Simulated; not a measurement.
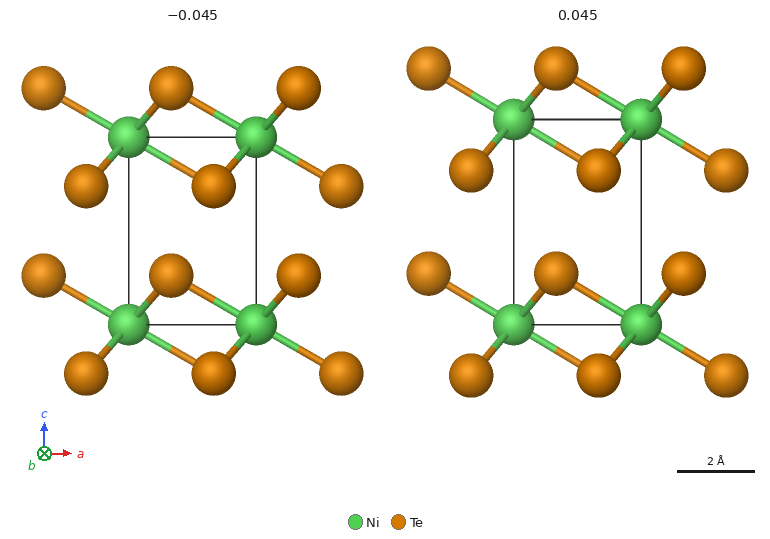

A crystal of NiTe$_{2}$ (set up in P-3m1), under strain along c alone (the other axes held, atoms relaxed), with energies (extrapolated to zero smearing) counted from the relaxed crystal, which is the row at zero. The picture shows the first and the last member. The picture is a ball-and-stick view of the cell of the calculation, seen along the b axis.

Computed with an electronic-structure code: DFT PBE+D3(BJ), scalar-relativistic, plane waves, PAW. Set-up: plane-wave cutoff 420 eV; k-point mesh 12 × 12 × 8; occupations gaussian; smearing width 0.1 eV; no spin polarisation; atoms relaxed in a fixed cell; force threshold 0.008 eV/Å.

| strain | energy (meV/atom) | a (Å) | c (Å) |
| --- | --- | --- | --- |
| −0.045 | 13.33 | 3.841 | 4.887 |
| −0.03 | 5.49 | 3.841 | 4.963 |
| −0.015 | 1.23 | 3.841 | 5.040 |
| 0.0 | 0.00 | 3.841 | 5.117 |
| 0.015 | 1.22 | 3.841 | 5.194 |
| 0.03 | ? | ? | ? |
| 0.045 | 9.46 | 3.841 | 5.347 |

> Estimate the missing row from the others, and compare with the calculation.

A parabola through three neighbouring rows (0.0, 0.015, 0.045) gives, with Lagrange weights, (−0.3333)(0.00) + (1.0000)(1.22) + (0.3333)(9.46) = 4.37 meV/atom. The calculation gives 4.49 meV/atom (a = 3.841 Å, c = 5.270 Å). The estimate is 0.12 meV/atom too low. From the first member to the last: Ni–Te 2.559 → 2.585 Å.

The whole series:

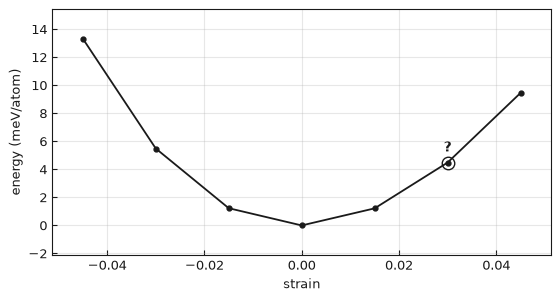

Wall-clock times with 3 atoms in the input, where recorded: PBE+D3(BJ) single point, 10 s; PBE+D3(BJ) relaxation (6 runs), 28 to 37 s each. They ran on one thread (processor not recorded). Each time covers all that its run computed. The program was a development build.
